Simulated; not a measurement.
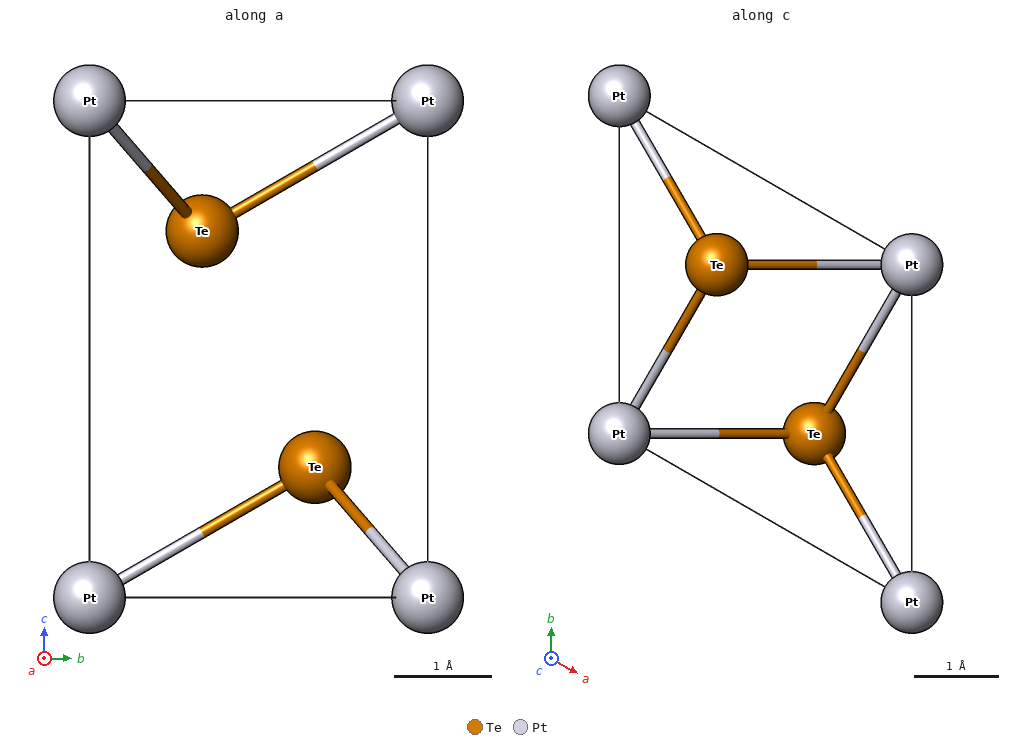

View along the a axis and along the c axis, drawn as a ball-and-stick model. The parallelepiped is the conventional unit cell.

Te₂Pt, space group P-3m1 (No. 164), a = 4.04 Å, b = 4.04 Å, c = 5.14 Å, α = 90.00°, β = 90.00°, γ = 120.00°.

The calculation used DFT PBEsol, scalar-relativistic, plane waves, PAW, with an energy cutoff of 420 eV, the zone sampled with 12×12×8 points, Fermi-Dirac smearing of 0.15 eV, no spin polarisation.

What is the band gap, if any?

Answer. No gap: in this calculation bands cross the Fermi level.

Would the cell expand or shrink if it could?

Answer. The computed pressure is 0.0 GPa, close to zero.

Its origin is a structure as deposited in the Crystallography Open Database. Earlier steps of the study may have refined or changed the cell and positions. It was run through an electronic-structure code as a DFT input.

The run behind this (3 atoms in its input, 2 SCF iterations) needed 5.6 s of wall time on one thread of Intel Xeon 6975P-C (Granite Rapids), with a peak memory of 0.61 GiB. The host was shared with other jobs. The program was a development build.
